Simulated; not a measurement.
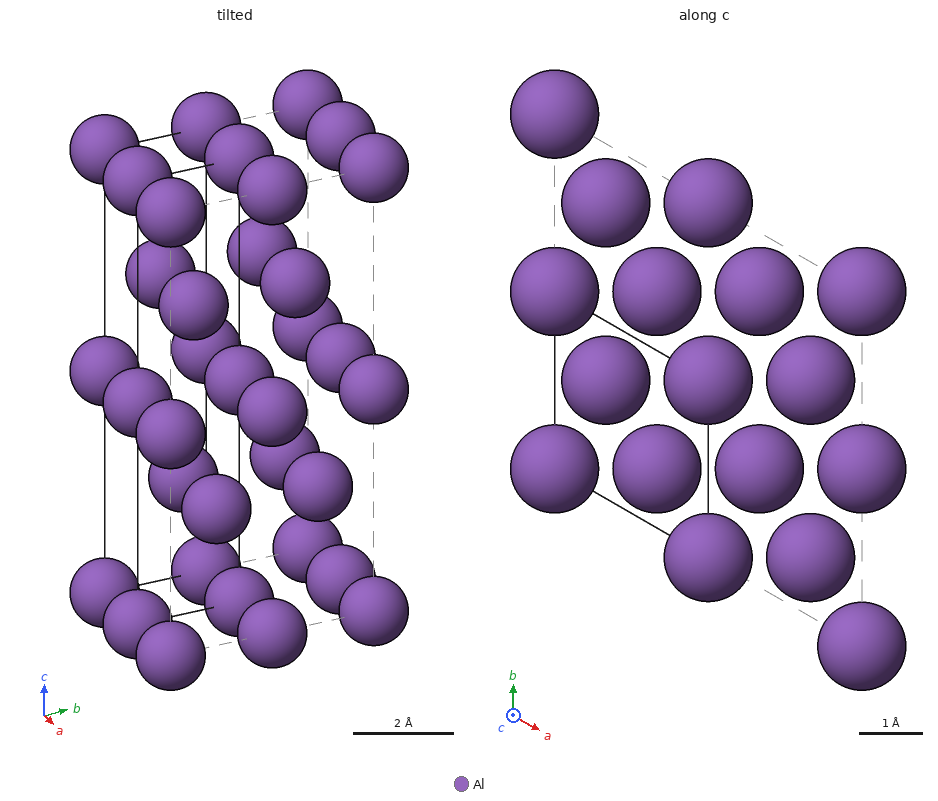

The figure gives a spheres-only picture of the atoms, viewed slightly off an axis and along the c axis. Solid lines give the conventional unit cell, repeated here 2×2×1 times. Cell: a = 2.827 Å, b = 2.827 Å, c = 9.186 Å, α = 90.00°, β = 90.00°, γ = 120.00°.

The element is aluminium. The symmetry is that of P6_3/mmc (No. 194), on a primitive hexagonal lattice. Among the common structure types it is double hexagonal close-packed (α-La type). The cell holds four atoms. Al is linked to twelve Al at about 2.8 Å.

Provenance: a structure based on an entry of the Materials Project. Earlier steps of the study may have refined or changed the cell and positions. A calculation with the program used it as input.

A run of the r2SCAN single point behind this (4 atoms in its input) needed 4.1 s (wall time) on one thread of Intel Xeon Platinum 8259CL (Skylake/Cascade Lake), with a peak memory of 0.58 GiB. The host was shared, and the program was a development build.
